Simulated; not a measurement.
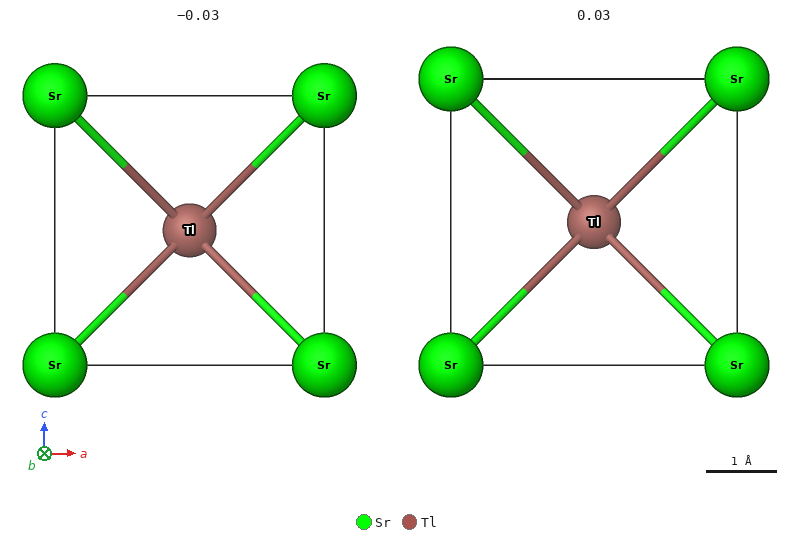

Solid SrTl (set up in Pm-3m), under equal strain along all axes (cell held, atoms fixed by symmetry), with energies (extrapolated to zero smearing) counted from the relaxed crystal, which is the row at zero. The picture shows the first and the last member. A ball-and-stick model of the cell of the calculation, seen along the b axis.

Computed with an electronic-structure code: DFT PBEsol, scalar-relativistic, plane waves, PAW. Set-up: plane-wave cutoff 420 eV; k-point mesh 14 × 14 × 14; occupations gaussian; smearing width 0.1 eV; no spin polarisation.

```
strain  energy (meV/atom)  a (Å)
 −0.03              27.03  3.901
 −0.02                  ?      ?
 −0.01               2.68  3.981
   0.0               0.00  4.021
  0.01               2.78  4.062
  0.02              10.52  4.102
  0.03              22.75  4.142
```

**Fill in the missing row.**

A parabola through three neighbouring rows (−0.03, −0.01, 0.0) gives, with Lagrange weights, (0.3333)(27.03) + (1.0000)(2.68) + (−0.3333)(0.00) = 11.69 meV/atom. The calculation gives 11.44 meV/atom (a = 3.941 Å). The estimate is 0.25 meV/atom too high. From the first member to the last: Sr–Tl 3.378 → 3.587 Å.

The whole series:

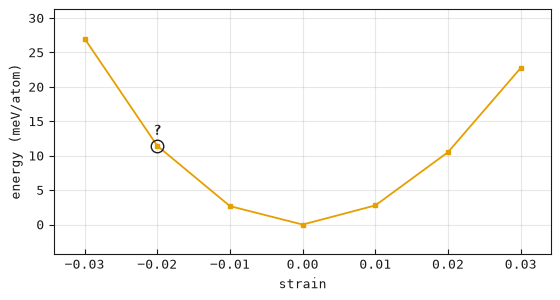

Each member starts from this one structure; whether another phase lies lower wasn't checked.

Cost: 7 of the runs behind this (PBEsol single point; inputs of 2 atoms) took 6.7 to 7.8 s of wall time each (median 7.2 s), on one thread of Arm Neoverse V1. Launch command: `dft run input.yaml --threads 1 --pin off --max-ram 2560MiB --backend cpu --events-out ev --progress --plain --runs-dir out`. The hosts were shared, and the program was a development build.
